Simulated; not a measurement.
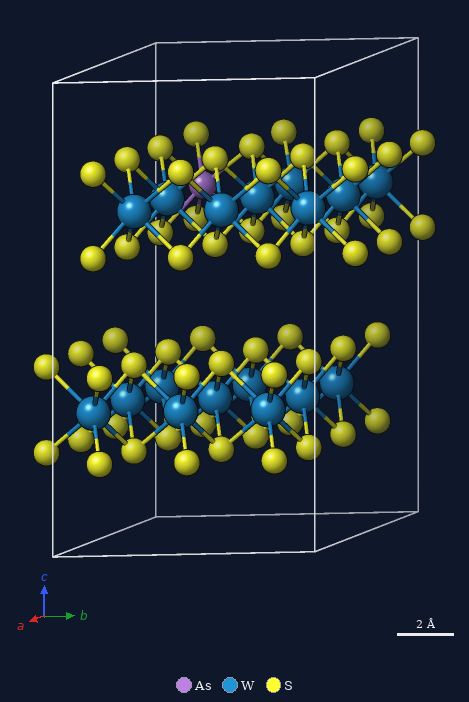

Figure 1. The structure (ball-and-stick view of the cell of the calculation, with the vacuum cut short, seen slightly off an axis; bonded neighbours outside the cell are drawn too). An atom can appear more than once, as a periodic image.

## W₁₇AsS₃₆ (charge −1): single-point calculation (part 1 of 2)

System: W₁₇AsS₃₆ (defect cell, 54 atoms in the cell, total charge −1).
Method: DFT PBE, scalar-relativistic, plane waves, PAW, spin-polarised.

The structure derives from a Materials Project entry.

## Log
```
Engine: dft, x86_64-unknown-linux-gnu
Pseudopotentials: kind: paw
Pseudopotential: As, paw, valence charge 15, recommended cutoff 420 eV (normal), As.paw
Pseudopotential: W, paw, valence charge 14, recommended cutoff 420 eV (normal), W.paw
Pseudopotential: S, paw, valence charge 6, recommended cutoff 420 eV (normal), S.paw
Functional definition: PBE
  parameter kappa = 0.804
  parameter beta = 0.06672455060314922
  exchange = pbe_x(kappa = kappa, mu = beta*pi^2/3)
  correlation = pbe_c(beta = beta)
Crystal: 54 atoms, lattice volume = 1869.299 Å³
Basis set: ecut = 420 eV, 36463 PW (Γ), exchange–correlation on 128×128×320 points (8 copies of the dense FFT grid, shifted against one another)
Bands: 290, of which v1, the nominal top of the filled ones, is band 235 counted from 1 (234 counted from 0)
Symmetry: 1 space group operations
Space group: P1 (ITA 1), of the structure as read, at distance tolerance 1.2e-4 Å
Magnetic group: BNS 1.1 (UNI 1), of the structure as read, at distance tolerance 1.2e-4 Å
k-points: 5 of 9 (time reversal used)
Non-local potential: As, projectors of the file, l = 0: 2, l = 1: 2, l = 2: 3, l = 3: 1
Non-local potential: W, projectors of the file, l = 0: 3, l = 1: 2, l = 2: 2, l = 3: 1
Non-local potential: S, projectors of the file, l = 0: 2, l = 1: 2, l = 2: 2
PAW form: soft (Blöchl's): semilocal exchange-correlation on the pseudo side does not see the compensation charge
PAW one-centre angular grid: As, 590 points (default); XC on 64 Gauss nodes
PAW one-centre angular grid: W, 590 points (default); XC on 64 Gauss nodes
PAW one-centre angular grid: S, 110 points (default); XC on 64 Gauss nodes
Starting moments: Σ|m| = 1.4 μB on 7 of 54 sites
Initial wavefunctions: pseudopotential atomic-orbital guess
Functional: x = pbe(κ = 0.804, μ = 0.2195149727645171), c = pbe(β = 0.06672455060314922)
SCF iter   1: F=—  HF=-213911.922812 eV  |F-HF|=—  |Δ(HF+E_count)|=         —  Δρ=1.78e-2 (↑1.76e-2 ↓1.78e-2)  dr2=3.54e1  dr2_m=4.37e-2  M=0.000 μB ∫|m|=0.176 μB  β_m=0.30  ethr=3.10e-3  ⟨swp⟩=8.1  Hψ=13439  notcnv=0
Mixer restart at iter 1: flushing history
preconditioner: auto → Resta (q_TF=auto, 2.168 Å⁻¹)  ε∞=4.1  [insulator: Δε(μ)=0.484 eV  Ē_g=8.711 eV  σ=0.050 eV  W_gap=1.00  n_scr=334 (ndim 8)  ℏωp=15.5 eV  f_vac=0.439  D(μ)=0.00/eV (n_scr^D=0)  ε∞_Penn≈4.1  vacuum switching on, ρ_ref=5.5e-3 e/Å³]
spin=Collinear: Resta preconditioning applied to the charge; magnetization (m = ρ↑ − ρ↓) channel mixes plain (no charge-response kernel on spin).
SCF iter   2: F=—  HF=-213907.714114 eV  |F-HF|=—  |Δ(HF+E_count)|=    4.21e0  Δρ=1.08e-2 (↑1.06e-2 ↓1.08e-2)  dr2=9.19e0  dr2_m=2.21e-2  M=0.000 μB ∫|m|=0.172 μB  β_m=0.43  ethr=3.10e-3  ⟨swp⟩=3.6  Hψ=5006  notcnv=0  defer=486
SCF iter   3: F=—  HF=-213907.479634 eV  |F-HF|=—  |Δ(HF+E_count)|=   2.34e-1  Δρ=4.71e-3 (↑4.55e-3 ↓4.71e-3)  dr2=1.49e0  dr2_m=4.39e-3  M=0.008 μB ∫|m|=0.072 μB  β_m=0.57  ethr=1.96e-3  ⟨swp⟩=2.2  Hψ=4150  notcnv=0  defer=486
SCF iter   4: F=—  HF=-213907.758982 eV  |F-HF|=—  |Δ(HF+E_count)|=   2.79e-1  Δρ=1.42e-3 (↑1.40e-3 ↓1.42e-3)  dr2=4.04e-1  dr2_m=1.67e-4  M=0.000 μB ∫|m|=0.025 μB  β_m=0.57  ethr=3.17e-4  ⟨swp⟩=3.2  Hψ=4812  notcnv=0  defer=460
SCF iter   5: F=—  HF=-213907.789681 eV  |F-HF|=—  |Δ(HF+E_count)|=   3.07e-2  Δρ=9.99e-4 (↑9.99e-4 ↓9.99e-4)  dr2=7.82e-1  dr2_m=1.96e-5  M=-0.000 μB ∫|m|=0.012 μB  β_m=0.49  ethr=8.60e-5  ⟨swp⟩=2.4  Hψ=4065  notcnv=0  defer=460
SCF iter   6: F=—  HF=-213907.746284 eV  |F-HF|=—  |Δ(HF+E_count)|=   4.34e-2  Δρ=4.78e-4 (↑4.78e-4 ↓4.67e-4)  dr2=5.46e-2  dr2_m=6.80e-6  M=-0.001 μB ∫|m|=0.009 μB  β_m=0.47  ethr=8.60e-5  ⟨swp⟩=1.0  Hψ=3340  notcnv=0  defer=460
SCF iter   7: F=—  HF=-213907.746373 eV  |F-HF|=—  |Δ(HF+E_count)|=   8.88e-5  Δρ=2.00e-4 (↑2.00e-4 ↓1.96e-4)  dr2=5.79e-3  dr2_m=1.56e-6  M=-0.001 μB ∫|m|=0.006 μB  β_m=0.59  ethr=1.16e-5  ⟨swp⟩=2.0  Hψ=4181  notcnv=0  defer=460
SCF iter   8: F=—  HF=-213907.749276 eV  |F-HF|=—  |Δ(HF+E_count)|=   2.90e-3  Δρ=1.23e-4 (↑1.23e-4 ↓1.21e-4)  dr2=2.82e-3  dr2_m=2.95e-7  M=-0.001 μB ∫|m|=0.003 μB  β_m=0.56  ethr=1.23e-6  ⟨swp⟩=2.0  Hψ=4432  notcnv=0  defer=460
SCF iter   9: F=—  HF=-213907.749712 eV  |F-HF|=—  |Δ(HF+E_count)|=   4.36e-4  Δρ=4.80e-5 (↑4.74e-5 ↓4.80e-5)  dr2=9.80e-4  dr2_m=7.21e-8  M=-0.000 μB ∫|m|=0.001 μB  β_m=0.56  ethr=6.00e-7  ⟨swp⟩=2.0  Hψ=4000  notcnv=0  defer=460
SCF iter  10: F=—  HF=-213907.749741 eV  |F-HF|=—  |Δ(HF+E_count)|=   2.92e-5  Δρ=2.34e-5 (↑2.34e-5 ↓2.34e-5)  dr2=8.39e-5  dr2_m=1.19e-8  M=-0.000 μB ∫|m|=0.001 μB  β_m=0.62  ethr=2.09e-7  ⟨swp⟩=2.0  Hψ=4172  notcnv=0  defer=460
SCF iter  11: F=—  HF=-213907.749789 eV  |F-HF|=—  |Δ(HF+E_count)|=   4.82e-5  Δρ=1.09e-5 (↑1.09e-5 ↓1.08e-5)  dr2=2.77e-5  dr2_m=2.49e-9  M=-0.000 μB ∫|m|=0.000 μB  β_m=0.62  ethr=1.78e-8  ⟨swp⟩=2.2  Hψ=4037  notcnv=0  defer=460
SCF iter  12: F=—  HF=-213907.749795 eV  |F-HF|=—  |Δ(HF+E_count)|=   5.93e-6  Δρ=9.89e-6 (↑9.88e-6 ↓9.89e-6)  dr2=2.81e-5  dr2_m=6.83e-10  M=-0.000 μB ∫|m|=0.000 μB  β_m=0.51  ethr=5.89e-9  ⟨swp⟩=2.0  Hψ=4566  notcnv=0  defer=460
SCF iter  13: F=—  HF=-213907.749794 eV  |F-HF|=—  |Δ(HF+E_count)|=   6.67e-7  Δρ=3.94e-6 (↑3.91e-6 ↓3.94e-6)  dr2=4.56e-6  dr2_m=2.78e-10  M=-0.000 μB ∫|m|=0.000 μB  β_m=0.54  ethr=5.89e-9  ⟨swp⟩=2.0  Hψ=3326  notcnv=0  defer=460
SCF iter  14: F=—  HF=-213907.749795 eV  |F-HF|=—  |Δ(HF+E_count)|=   1.64e-7  Δρ=1.42e-6 (↑1.42e-6 ↓1.42e-6)  dr2=5.15e-7  dr2_m=7.90e-11  M=-0.000 μB ∫|m|=0.000 μB  β_m=0.63  ethr=9.70e-10  ⟨swp⟩=2.0  Hψ=3730  notcnv=0  defer=460
SCF iter  15: F=—  HF=-213907.749795 eV  |F-HF|=—  |Δ(HF+E_count)|=   1.07e-7  Δρ=9.03e-7 (↑8.91e-7 ↓9.03e-7)  dr2=4.71e-7  dr2_m=1.60e-11  M=-0.000 μB ∫|m|=0.000 μB  β_m=0.52  ethr=1.10e-10  ⟨swp⟩=2.0  Hψ=4570  notcnv=0  defer=460
SCF iter  16: F=-213907.749795 eV  HF=-213907.749795 eV  |F-HF|=6.40e-10  |Δ(HF+E_count)|=   4.42e-9  Δρ=2.65e-7 (↑2.63e-7 ↓2.65e-7)  dr2=1.11e-8  dr2_m=4.81e-12  M=-0.000 μB ∫|m|=0.000 μB  ethr=2.13e-11  ⟨swp⟩=13.1  Hψ=14593  notcnv=0
SCF 1 converged in 16 iterations: F = -213907.749795 eV  dr2 = 1.11e-8
  greatest PAW one-centre occupation: 1.000 electrons in one spin orbital (limit 2), on the As atom at site 0 (counted from 0), in its partial waves of l = 2
```

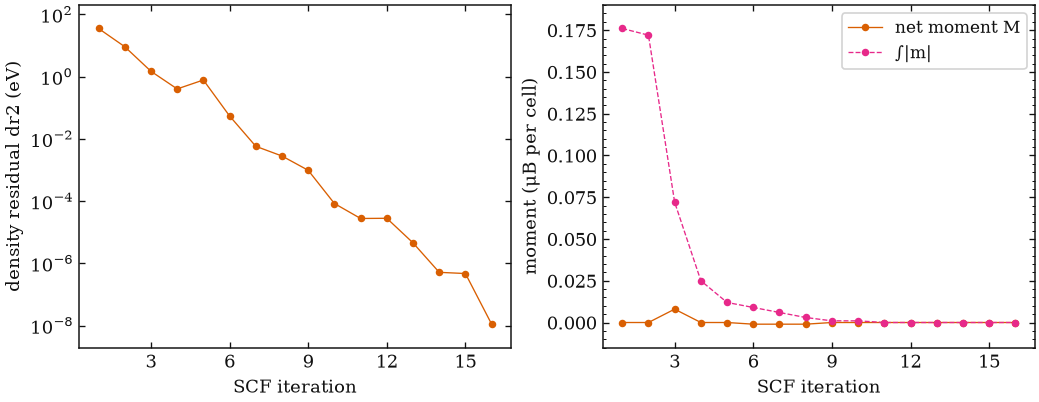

Figure 2. Convergence of the self-consistent field: density residual dr2 and magnetic moment against the SCF iteration. The residual falls almost steadily, with no more than small rises. The net moment stays at 0.0 μB per cell, and ∫|m| falls to zero.

```
WARN: the starting moments were not kept: the SCF closed with an absolute magnetisation of 1.7e-5 μB, where they sum to 1.4 μB in size (7 sites). That is at most 0.1 of that sum. Measured as dr2_m measures the in/out step, that magnetisation stands 3.7e-12 eV from none, at or under the dr2_threshold of 1.0e-7 eV: it is no larger than a step whose dr2_m would equal this threshold. The system may hold no moment; this SCF shows only that its start led to no more than that. To try another start: raise the starting moments (crystal.atoms[].spin, magnetization.per_species, magnetization.initial_magnetization, or on a non-collinear deck that types none of these the spinor_matrix: blocks that start its atoms; where the total moment is fixed, keep their sum and leave initial_magnetization as it is; typed ones take the place of any that the run laid by itself, positive ones on a crystal's lanthanoids without a Hubbard term where scf.initial_density.shell_occupations: [] is typed) or, if the notice of its spin-set hold's release reads "site moments contracting" or "site moments show no strong build", lengthen the hold (scf.mixing.spin_hold: { on: { confirm: 4 } }). Each may lead to a state that holds a moment. A second SCF, from the converged charge density, with the starting moments and any scf.initial_density.shell_occupations laid on it anew, would have followed, and was not run: the deck does not ask for one (magnetization.retry_lost_moments is false, the default). To let it run, set magnetization.retry_lost_moments: true and run the deck again, where that key's refused combinations let it; where memory then withholds it, that run's warning says so.
SCF converged after 16 iterations
Magnetization: -0.0000 μB (235.0000 up, 235.0000 down)
Absolute magnetization: 0.0000 μB (∫|ρ↑−ρ↓|, with the PAW one-centre terms)
Spin contamination: 0.0000 ħ² per cell (⟨S²⟩ above its minimum at these occupations)
Per-site moments (μB) at R_I (Å): [(1.953894927142605e-7, 1.017372088486856), (-6.10817379639581e-7, 0.9891594196590753), (-5.943685824703419e-7, 0.9893054279189855), (-4.6935230326830536e-7, 0.9892901875143902), (-4.772974920935435e-7, 0.9890876760719383), (-1.0070063917043389e-7, 0.9983760418226147), (-5.975469717904777e-7, 0.9892443515244391), (5.6921871613992154e-8, 0.9974602971186446), (-6.040832496467717e-7, 0.9890923650588711), (-3.542226359657266e-7, 0.9977875942873534), (-3.3775606395759133e-7, 0.9977842341166662), (-3.49651746373896e-7, 0.9977728880342254), (-3.407500050004201e-7, 0.9977725557217709), (-3.4618439614265015e-7, 0.9978072620843395), (-3.5609723999755336e-7, 0.9977712404648742), (-3.502357438479041e-7, 0.9977904246864391), (-3.5633689602238633e-7, 0.9978110644121038), (-3.377908796190869e-7, 0.9978083479561184), (6.609409795891662e-8, 0.9978126990081586), (6.465114857344213e-8, 0.9977984597999919), (6.56280549517444e-8, 0.9978052284938403), (6.470915430933575e-8, 0.997798047523998), (6.456239871113176e-8, 0.997793397060288), (6.470228220667729e-8, 0.9978171370285093), (6.541970519570675e-8, 0.9978008905844203), (6.384044938620898e-8, 0.9978162566062038), (6.460679864721548e-8, 0.9977995607573398), (8.559737822089245e-9, 0.990531775018078), (2.9603518026832525e-8, 0.9906389337819743), (9.418723562074409e-8, 0.9891594196590753), (7.643700228258708e-8, 0.9892443515244391), (-4.45711399179754e-8, 0.9974659423075655), (7.364389133589607e-8, 0.9890876760719383), (2.483123552062341e-8, 0.990773005606729), (-1.2248696701600381e-8, 0.997482749888083), (-2.3448199974624134e-8, 0.9974945925014278), (7.93568816764583e-8, 0.9978385071570433), (7.975625041735121e-8, 0.9977842341166662), (8.075717912087409e-8, 0.9977875942873534), (7.995532662261821e-8, 0.9977903771447824), (8.094254352241286e-8, 0.9977868228475819), (8.102665014750589e-8, 0.9977712404648742), (8.072314692260348e-8, 0.9977904246864391), (8.032651898141103e-8, 0.9978072620843395), (7.920616253668301e-8, 0.9977916562251479), (3.6333205944660167e-9, 0.9902864057658316), (1.1903737080544609e-8, 0.9902938968356569), (9.048155036190238e-8, 0.9894205085319308), (7.738354627405363e-8, 0.9894354405642516), (-4.909064612102394e-8, 0.9975226349812931), (7.147766978697437e-8, 0.989209273460883), (1.6801130912315548e-8, 0.9903158049886561), (-2.207427770304661e-8, 0.9975234400247611), (-3.2319046238295595e-8, 0.9974602971186446)]
Free energy (F): -213907.749795 eV
Harris-Foulkes:  -213907.749795 eV  (|F-HF|=6.40e-10)
Internal energy: -213907.737941 eV  (E = F + TS)
E sigma→0 (E₀):  -213907.743868 eV
Entropy (-TS):   -0.011853 eV (-0.220 meV/atom)
Fermi energy:    4.562602 eV
--- Per-component energies (eV) ---
  E_band       = -6940.168997
  E_kinetic    = 11649.660264
  E_local      = -240349.103632  (includes V_loc(G=0)·N_el)
  E_nonlocal   = 363.830392
  E_hartree    = 115392.645056
  E_xc         = -8135.119591
  E_vxc        = -7315.578618  (∫ρ·V_xc dr)
  E_paw        = -169009.068571  (= ΣΔE_a)
  E_vpaw       = -2074.260503  (= ΣTr[D̂ρ^β])
  E_aug_tail   = -0.001012  (compensation charges beyond the density's cutoff)
  E_ewald      = 76179.419153
  E_smearing   = -0.011853  (= −TS)
  E_closure    = 0.000000  (closes the sum)
  E_deformation_potential = -9.059261  (in the stress; not in F)
  Σ components = -213907.749795   (vs F -213907.749795, Δ=0.00e0)
--- Forces (eV/Å), atoms counted from 1 ---
  atom   1  As    -0.00090559    -0.00032015     0.01188665
  atom   2  W      0.01908658    -0.06385019    -0.00454212
  atom   3  W     -0.04549937     0.04090352    -0.00629007
  atom   4  W     -0.06252880     0.01672055    -0.01217062
  atom   5  W     -0.01953725    -0.06203283    -0.01086372
  atom   6  W      0.00496236    -0.00043885    -0.00986647
  atom   7  W      0.07099803     0.01359572    -0.00457489
  atom   8  W      0.00145837    -0.00044433     0.00055281
  atom   9  W      0.04263755     0.05324966    -0.00946503
  atom  10  W      0.00174249    -0.00105622    -0.02824536
  atom  11  W     -0.00010942     0.00184208    -0.02838439
  atom  12  W     -0.00175800    -0.00064693    -0.02788946
  atom  13  W      0.00011191     0.00165709    -0.02794995
  atom  14  W     -0.00179310    -0.00119590    -0.02949210
  atom  15  W      0.00166818    -0.00055943    -0.02792215
  atom  16  W     -0.00190869    -0.00102294    -0.02826046
  atom  17  W      0.00188366    -0.00108284    -0.02936773
  atom  18  W      0.00018120     0.00222300    -0.02938357
  atom  19  S      0.00006827    -0.00016558     0.03819631
  atom  20  S     -0.00035982    -0.00002316     0.03875826
  atom  21  S     -0.00026775    -0.00015743     0.03900908
  atom  22  S     -0.00009778     0.00013293     0.03879604
  atom  23  S      0.00018663    -0.00009919     0.03856651
  atom  24  S     -0.00013176    -0.00000429     0.03726460
  atom  25  S      0.00009123     0.00030404     0.03897942
  atom  26  S      0.00013052     0.00021029     0.03899439
  atom  27  S      0.00036957    -0.00004647     0.03892179
  atom  28  S      0.04160024    -0.02031896     0.04794417
  atom  29  S     -0.00272253     0.04612615     0.04262716
  atom  30  S     -0.02104388    -0.00790258     0.02243051
  atom  31  S      0.00133950     0.02249333     0.02415782
  atom  32  S      0.02488756     0.01009097     0.03231902
  atom  33  S      0.01586129    -0.00604006     0.01541638
  atom  34  S     -0.03843628    -0.02338077     0.05107955
  atom  35  S     -0.02275683     0.01090808     0.03418423
  atom  36  S      0.00262742    -0.02710648     0.03071982
  atom  37  S      0.00003636    -0.00003573    -0.00988696
  atom  38  S     -0.00013916    -0.00027882    -0.00924677
  atom  39  S     -0.00021101     0.00003652    -0.00937933
  atom  40  S     -0.00006613     0.00015309    -0.00942811
  atom  41  S      0.00006922    -0.00038852    -0.00912516
  atom  42  S     -0.00003299     0.00005290    -0.00463802
  atom  43  S      0.00013711     0.00019961    -0.00943139
  atom  44  S      0.00001572    -0.00006950    -0.00987144
  atom  45  S      0.00021593     0.00014882    -0.00947356
  atom  46  S      0.03307292    -0.01959337    -0.03848006
  atom  47  S     -0.00536122     0.03550434    -0.04029947
  atom  48  S     -0.02270591    -0.01239556    -0.02040203
  atom  49  S     -0.00016844     0.02432548    -0.02100872
  atom  50  S      0.02152600     0.00891117    -0.03097398
  atom  51  S      0.01604213    -0.01054216    -0.01035574
  atom  52  S     -0.03758083    -0.01648527    -0.04328163
  atom  53  S     -0.02001358     0.01218966    -0.03257332
  atom  54  S      0.00311051    -0.02429812    -0.02837614
  max |Σ_I F_I| component: 9.54e-5 eV/Å
--- Band table (eV; the first three rows and the last of 10) ---
  k-point 0 ↑: bands = ["-71.2026", "-71.1904", "-71.1904", "-71.1904", "-71.1899", "-71.1899", "-71.1899", "-71.1838", "-71.1838", "-69.9863", ... 80 levels left out ..., "-9.5943", "-9.4615", "-9.4614", "-9.4138", "-9.4121", "-9.3853", "-9.3626", "-9.3620", "-9.2534", "-8.7465", "-8.7223", "-8.7220", "-8.6107", "-8.5446", "-8.5439", "-8.3952", "-8.3944", "-8.0683", "-8.0673", "-5.5228", "-3.5947", "-3.0140", "-3.0140", "-3.0138", "-3.0134", "-3.0134", "-3.0134", "-3.0020", "-3.0020",
      "-2.6025", "-2.6025", "-2.2919", "-2.0377", "-2.0370", "-1.7857", "-1.7841", "-1.7841", "-1.7841", "-1.7833", "-1.7832", "-1.7498", "-1.7352", "-1.7352", "-1.7226", "-1.7225", "-1.7224", "-1.7178", "-1.7178", "-1.7040", "-1.6791", "-1.6714", "-1.6710", "-1.5677", "-1.5667", "-1.4846", "-1.1593", "-1.1585", "-1.1525", "-1.1425", "-1.1410", "-0.8024", "-0.6236", "-0.6124", "-0.6116", "-0.6071", "-0.6068", "-0.5213", "-0.5204", "-0.5047",
      "-0.5046", "-0.3169", "-0.3169", "-0.3167", "-0.3165", "-0.3164", "-0.3164", "-0.2913", "-0.2904", "-0.0962", "-0.0926", "-0.0926", "0.1014", "0.1021", "0.2493", "0.3568", "0.3714", "0.5922", "0.5928", "0.7497", "0.8114", "0.8119", "0.8119", "0.8124", "0.8124", "0.8140", "0.8517", "0.8518", "1.0560", "1.1335", "1.1335", "1.1370", "1.1370", "1.1374", "1.1375", "1.1378", "1.1378", "1.3067", "1.3071", "1.3586",
      "1.3591", "1.5423", "1.5430", "1.5446", "1.5446", "1.5455", "1.5455", "1.6284", "1.7135", "1.7139", "1.7439", "1.8833", "1.8835", "1.9430", "1.9659", "1.9666", "1.9797", "2.1450", "2.1459", "2.3320", "2.4009", "2.4020", "2.4697", "2.7076", "2.7305", "2.7307", "2.7402", "2.7402", "3.1581", "3.1591", "3.2941", "3.3903", "3.3927", "3.5641", "4.5502", "4.5513", "4.5744", "4.5744", "4.7359", "5.2999",
      "5.3003", "5.3003", "5.3004", "5.3005", "5.3005", "5.3163", "5.3168", "5.3168", "5.3192", "5.3192", "5.3207", "5.6147", "5.6147", "5.7662", "5.7662", "5.8047", "6.0575", "6.0575", "6.2887", "6.3156", "6.3159", "6.3328", "6.3329", "6.3406", "6.3785", "6.4123", "6.5061", "6.5067", "6.5779", "6.5790", "6.6101", "6.6106", "6.7415", "6.7535", "6.7601", "6.8118", "6.8275", "6.8281", "6.9862", "6.9868",
      "7.0113", "7.1865", "7.1865", "7.1866", "7.1870", "7.1870", "7.1871", "7.2170", "7.2899", "7.2906", "7.4722"]
```

The run behind this (54 atoms in its input) took 4.8 min on 8 threads of AMD EPYC 7R43 (Zen 3), with a peak memory of 12 GiB. Launch command: `dft run input.yaml --threads 8 --pin off --max-ram 16384MiB --backend cpu --events-out ev --progress --plain --runs-dir out`. The host was shared, and the program was a development build.
